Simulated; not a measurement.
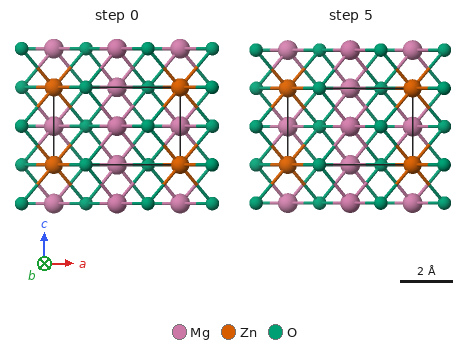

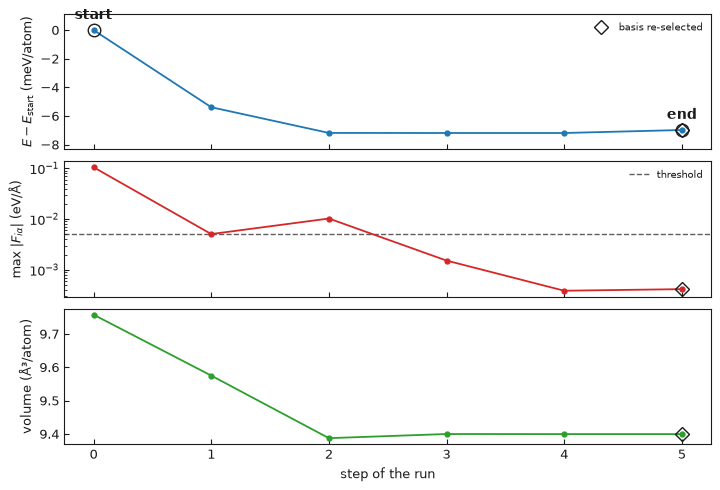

First and last geometry of a relaxation of crystalline Mg₃ZnO₄ (built on the database structure type), with the history of the run. The picture is a ball-and-stick view of the cell of the calculation, seen along the b axis.

All numbers below come from DFT, r2SCAN, plane waves, PAW. (plane-wave cutoff 500 eV; k-point mesh 6 × 6 × 8; occupations fermi dirac; smearing width 0.02 eV; no spin polarisation; cell and atoms relaxed; force threshold 0.005 eV/Å)

Q: Read the history and describe the run.

A: It converged. Over 4 accepted moves (5 points after the start) the energy falls by 7.0 meV per atom. Largest force component: 0.11 eV/Å at the start, 0.00042 eV/Å at the end. The pressure goes from −5.99 to 0.02 GPa. The SCF was repeated once at an unchanged geometry on a basis and grid sized afresh for the cell, which shifted the energy by 0.2 meV per atom at most. The largest moves relative to the cell, 0.004 Å, are those of O atoms. Mg and Zn stay in place. Cell: a = b 5.232 → 5.168 Å (−1.2 %), c 3.025 → 2.987 Å (−1.3 %). Volume −3.7 %. Among the contacts that change: O–Zn 2.162 → 2.132 Å, Mg–O 2.137 → 2.111 Å, Mg–O 2.114 → 2.091 Å. The space group stays Cmmm (No. 65). Cost: 60 s on 4 threads of Intel(R) Xeon(R) Processor @ 2.50GHz (Skylake/Cascade Lake), on a shared host, peak memory 0.78 GiB.
